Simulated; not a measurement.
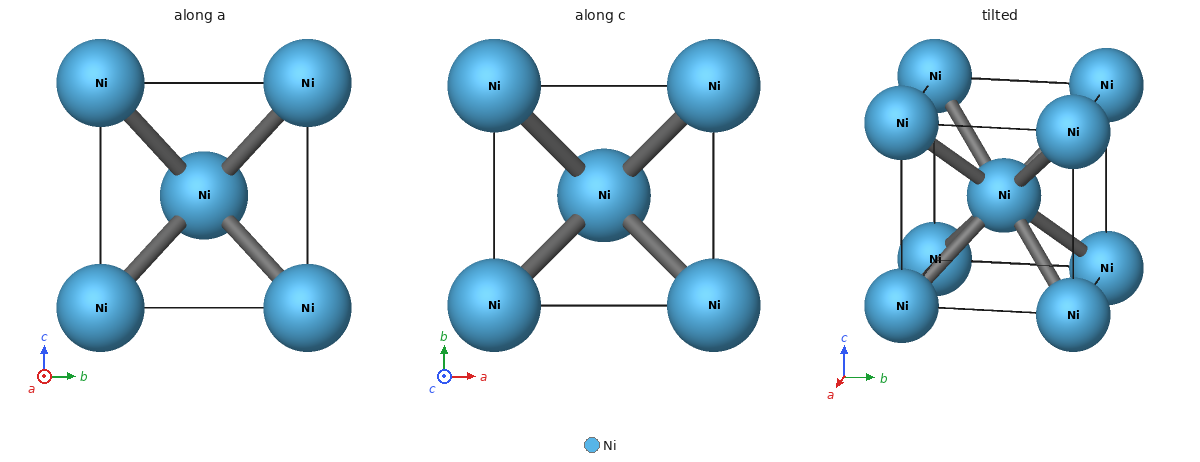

Shown here is a ball-and-stick view of the crystal, taken along the a axis, along the c axis and slightly off an axis. Lines trace the edges of the conventional unit cell.

- The element is nickel.
- It belongs to space group I4/mmm (No. 139) and has a body-centred tetragonal lattice.
- The cell holds two atoms.
- Coordination numbers (contacts within bonding distance): Ni 8. Some metal-metal contacts may not be counted.

The structure was taken from a structure listed in the Materials Project. The cell was then strained or its atoms displaced on purpose. It went into a calculation with the program.

At this level of theory the cell isn't at rest (compressed, at 63 GPa), so its distances can differ from those at equilibrium, the more so the softer the solid.

Cost: the PBE single point behind this took 30 s of wall time on one thread (processor not recorded). The program was a development build.
